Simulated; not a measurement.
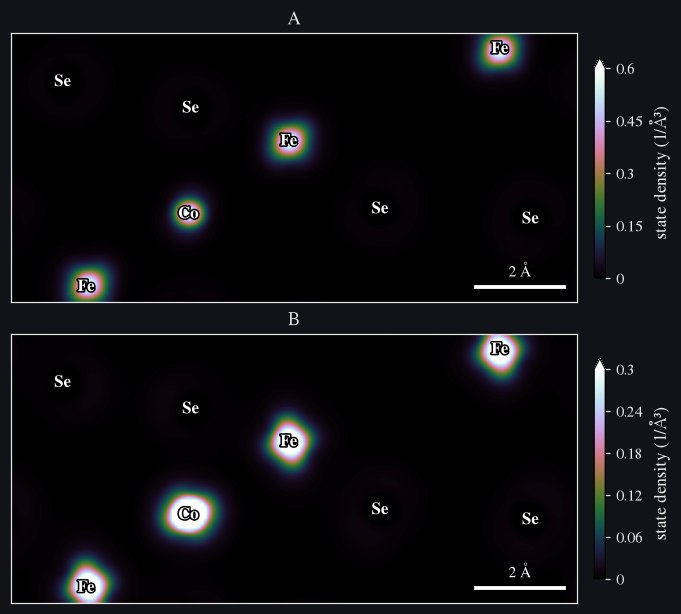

Fe2CoSe4: densities of the states in two energy windows, on the (010) plane of the conventional cell.

Space group C2/m; spin-polarised. Net moment 3.9 μB in the 7-atom cell of the calculation; other magnetic orders weren't tried. The cell comes from a database of computed structures, not from a measurement.

All numbers below come from DFT PBE, scalar-relativistic, plane waves, PAW.

In a PAW calculation such maps are meaningful between the atoms, not at the nuclei.

### Match the panels to the energy ranges (zero at the Fermi level): −1.2 to 0.0 eV and 0.0 to +1.2 eV.

Panel A: 0.0 to +1.2 eV, the empty states just over the Fermi level, mainly Fe 3d (50 %), Se 4p (30 %) and Co 3d (15 %).
Panel B: −1.2 to 0.0 eV, the filled states just under the Fermi level, mainly Fe 3d (45 %), Co 3d (35 %) and Se 4p (15 %).
The characters are Löwdin shares on a minimal set of atomic orbitals.

Cost: of two timed runs behind this (inputs of 7 atoms), the shorter took 2.8 min of wall time and the longer 4.9 min, on 2 threads of Arm Neoverse N1. The hosts were shared, and the program was a development build.
